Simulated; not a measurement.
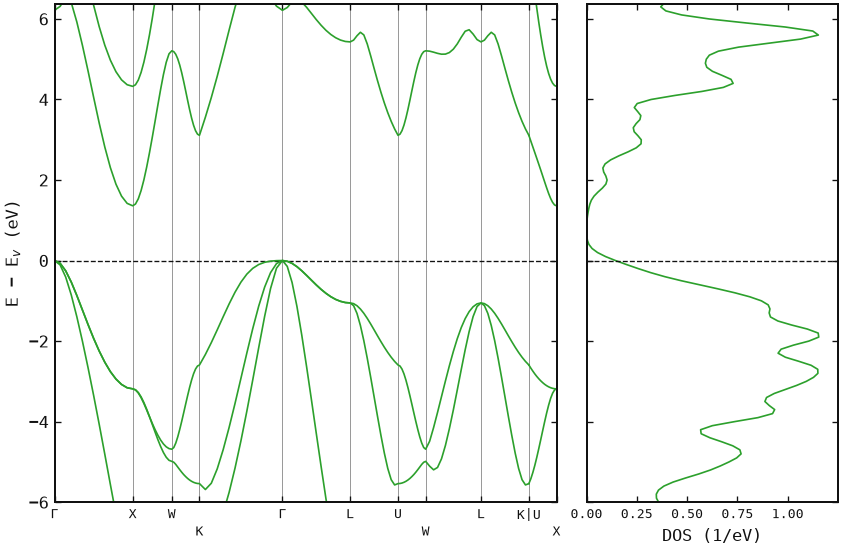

Band structure and density of states. Energies are counted from the top of the valence band. The DOS curve is built from the levels of the k mesh with Gaussians 0.55 eV wide, which also blur the band edges; ripples of that width can come from the mesh.

Which system does the plot belong to?
A. wurtzite MgTe, space group P6_3mc, 4 atoms in the cell (a = 4.520 Å, c = 7.330 Å (hexagonal axes)); HSE03
B. zincblende SiC, space group F-43m, 2 atoms in the primitive cell (cubic a = 4.358 Å); PBE
C. wurtzite GaP, space group P6_3mc, 4 atoms in the cell (a = 3.842 Å, c = 6.333 Å (hexagonal axes)); PBE
D. diamond-type Ge, space group Fd-3m (No. 227), 2 atoms in the primitive cell (cubic a = 5.658 Å); r2SCAN50

Answer. B. The bands leave a gap. The gap along this path is 1.36 eV and indirect, from the valence-band top at Γ to the conduction-band bottom at X; the smallest direct gap is 4.54 eV, at X. Three bands meet at the valence-band top at Γ: it is triply degenerate (spin aside). The direct gaps are 5.70 eV at U, 9.89 eV at W and 5.70 eV at K. A face-centred cubic lattice: the path Γ–X–W–K–Γ–L–U–W–L–K|U–X runs through the special points of its Brillouin zone.

Method: PBE, built-in PAW polarizable, no spin polarisation, no spin-orbit coupling, 10×10×10 k mesh, 420 eV cutoff, Fermi-Dirac smearing of 0.05 eV.

LDA, GGA and most meta-GGA functionals understate gaps. The cell is at 3 GPa in this functional.

Wall times: PBE band structure (2 runs, 2 to 4 atoms), 1.2 to 24 s each; r2SCAN50 band structure (2 atoms), 3 min; HSE03 band structure (4 atoms), 4.1 min. They ran on 2 threads of various AMD EPYC, Arm Neoverse and Intel Xeon processors. Launch command of the longest: `dft run input.yaml --threads 2 --pin off --max-ram 5632MiB --backend cpu --events-out ev --progress --plain --runs-dir out`. Each time covers all that its run computed. The hosts were shared, and the program was a development build.
